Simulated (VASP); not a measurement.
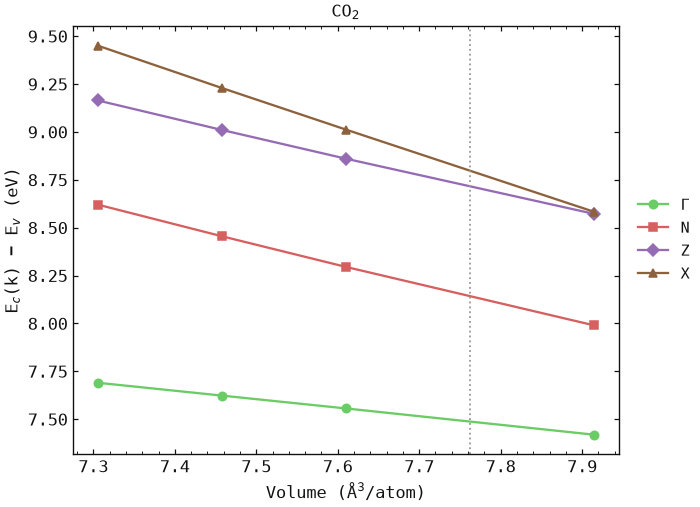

Lowest conduction level at each named k point, counted from the valence-band top at N. In reduced coordinates of the cell that was run, N is (0.5, 0, 0), Z is (0.5, 0.5, −0.5) and X is (0.5, −0.5, 0). One run is left out (dotted line).

System: CO₂, space group I-42d, 6 atoms in the primitive cell. The cell is scaled at fixed shape and fractional positions. At 7.61 Å³/atom, a = 3.920 Å, c = 5.942 Å (tetragonal axes). VASP 6.6.1; PBEsol, VASP PAW PBE potentials, release 64 (O, C), no spin polarisation, no spin-orbit coupling, 8×8×8 k mesh, 520 eV cutoff.

| volume | Γ (eV) | N (eV) | Z (eV) | X (eV) |
| --- | --- | --- | --- | --- |
| 7.31 Å³/atom | 7.69 | 8.62 | 9.16 | 9.45 |
| 7.46 Å³/atom | 7.62 | 8.46 | 9.01 | 9.23 |
| 7.61 Å³/atom | 7.56 | 8.29 | 8.86 | 9.01 |
| 7.91 Å³/atom | 7.42 | 7.99 | 8.57 | 8.58 |

What does the missing run, at 7.76 Å³/atom, give?

Answer. Fits through the other points against the logarithm of the volume give 7.49 eV at Γ, 8.14 eV at N, 8.71 eV at Z and 8.79 eV at X (straight lines). The run itself gives 7.49, 8.14, 8.71 and 8.80 eV, within 0.01 eV of the estimates.

What are the deformation potentials dE/d ln V?

Answer. Straight lines against ln V have slopes of −3.4 eV at Γ, −7.9 eV at N, −7.4 eV at Z and −10.8 eV at X.

The PAW data sets were made with another functional. LDA, GGA and most meta-GGA functionals understate gaps. The cell comes from a database of computed structures, and whether it is the stable form of this composition wasn't checked.

Run times: 5 timed runs behind this (PBEsol equation of state; inputs of 6 atoms) needed 14 to 17 s of wall time each (median 17 s), on 2 MPI ranks of Intel Xeon Platinum 8488C (Sapphire Rapids). Launch command: `mpirun -np 2 vasp_std > vasp.out`. The hosts were shared with other jobs.
